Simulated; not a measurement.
LiAlO$_{2}$. A set of calculations on one system.

Space group R-3m; not relaxed (largest force 0.3 eV/Å); the calculation finds a residual pressure of about 7 GPa at this fixed cell. The cell comes from a database of computed structures, not from a measurement.

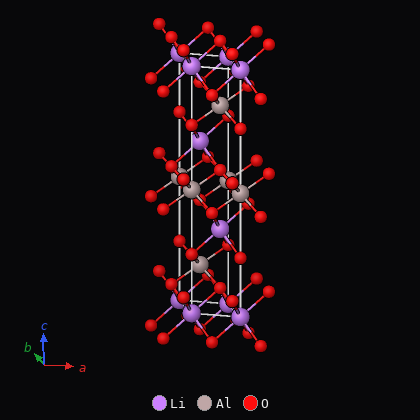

The conventional cell.

Input

```
crystal:
  lattice:
    - [1.3966158926, 0.8063365616, 4.7056699068]
    - [-1.3966158926, 0.8063365616, 4.7056699068]
    - [0.0, -1.6126731231, 4.7056699068]
  atoms:
    - { symbol: Li, position: [0.0, 0.0, 0.0] }
    - { symbol: Al, position: [0.5, 0.5, 0.5] }
    - { symbol: O, position: [0.23860672, 0.23860672, 0.23860672] }
    - { symbol: O, position: [0.76139328, 0.76139328, 0.76139328] }
basis:
  ecutwfc: 420
  fft_grid_basis: typed
kpoints:
  mp_grid: { grid: [12, 12, 12] }
hamiltonian:
  xc: pbe
scf:
  occupations: { method: gaussian, width: 0.05 }
output:
  forces: true
  stress: true
  eigenvalues: true
  bader: true
  write_density: true
  volumetric_format: npy
  elf: true
```

Run with:

```sh
dft run input.yaml --threads 1 --pin off --max-ram 2560MiB --backend cpu --events-out ev --progress --plain --runs-dir out
```

The picture shows the conventional cell (a = 2.79 Å, b = 2.79 Å, c = 14.12 Å, α = 90.00°, β = 90.00°, γ = 120.00°).

Level of theory: DFT PBE, scalar-relativistic, plane waves, PAW.

Core electrons are frozen (PAW), so the maps are meaningful between the atoms, not at the nuclei.

### 1. Bonding charge

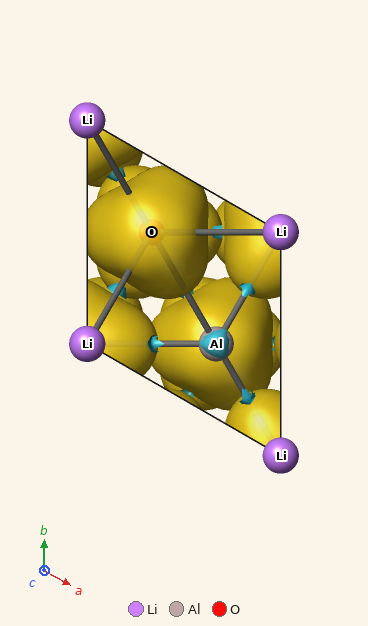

Deformation density (self-consistent density less superposed neutral spherical atoms): yellow surfaces at +0.1 and cyan ones at −0.1 e/Å³, in the conventional cell seen along the c axis (the regions close to the nuclei are left out). Cores are masked to 0.8 Å (Li), 0.8 Å (Al) and 0.6 Å (O).

> Where does charge go when the atoms form this crystal?

Al–O (1.91 Å): Δρ is +0.1 e/Å³ at the midpoint (close to a masked core, so read it with care). Li–O (2.10 Å): Δρ is +0.02 e/Å³ at the midpoint (close to a masked core, so read it with care). Li–Li (2.79 Å): Δρ is −0.03 e/Å³ at the midpoint. Al–Al (2.79 Å): Δρ is −0.04 e/Å³ at the midpoint. Over the whole cell, outside the masked cores, the largest gain lies at the edge of the masked core of O, and the largest loss lies at the edge of the masked core of Al. In all about 0.22 e an atom is rearranged against the free atoms. Bader charges: Li +0.89, Al +2.54 and O −1.71 e.

### 2. Doping

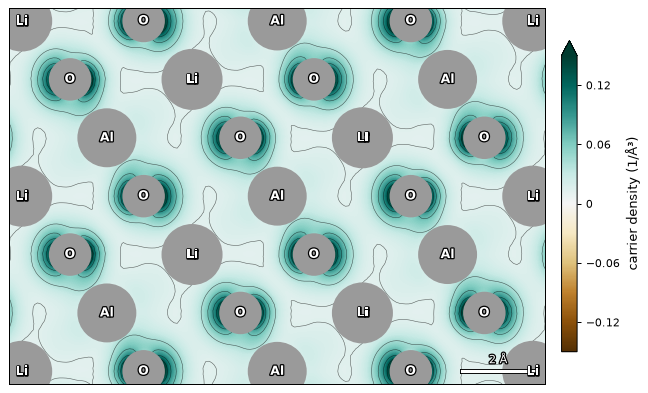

Where the hole sits when 0.5 electron is taken from the 4-atom cell of the calculation (uniform compensating background, atoms fixed); the change of density for each carrier, counted positive where the carrier is: a map on the (110) plane of the conventional cell, with grey discs over the atomic cores. Cores are masked to 0.8 Å (Li), 0.8 Å (Al) and 0.6 Å (O).

> Where does the doped charge go?

Summed over atomic cells sized by the Bader volumes, the hole divides as O about 90 %, Li little and Al little; the most favoured element is O, which fills 80 % of the volume.
- Over the whole cell, outside the cores, it is densest at the edge of the masked core of O.
- The counter-flow of charge adds up to under 0.1 e for each carrier.
- These are shares of the net change, screening included; the states that take the carrier can be more concentrated.
- This is very heavy doping, far beyond the dilute limit.

### 3. Change of volume

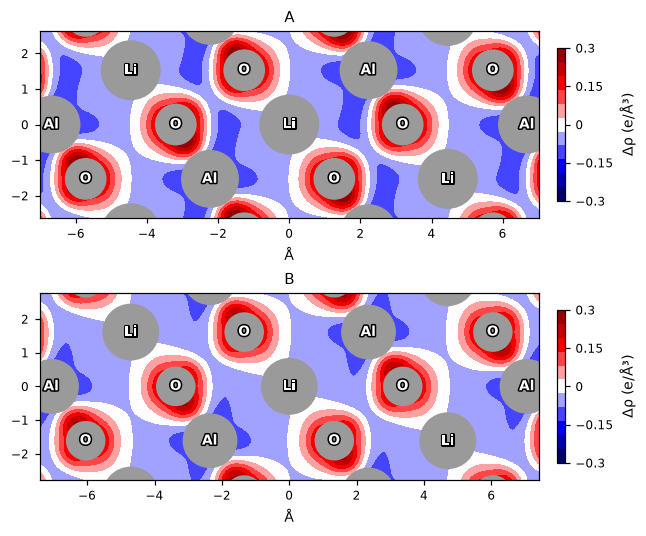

LiAlO$_{2}$: deformation density on the (110) plane of the conventional cell at two volumes, with the same fractional coordinates and one colour scale. Grey discs cover the cores.

> How do the two volumes compare, and how does the bonding charge respond?

B is the larger cell: A has 85 % of the volume of B. The pressure is 7 GPa in B and 53 GPa in A. Bader charges in B: Li +0.89, Al +2.54 and O −1.71 e; in A: Li +0.88, Al +2.55 and O −1.72 e. The rearranged charge is 0.22 e an atom in B and 0.23 e in A. The scaled cell isn't relaxed: forces reach 2.2 eV/Å.

### 4. Putting it together

The two pressures give a mean stiffness −ΔP/Δln V of about 281 GPa over this range, with the atoms held at their fractional positions.

Timing: 3 timed runs behind this (inputs of 4 atoms) took 42 to 55 s of wall time each, on one thread of AMD EPYC 7R43 (Zen 3). The hosts were shared with other jobs. The program was a development build.
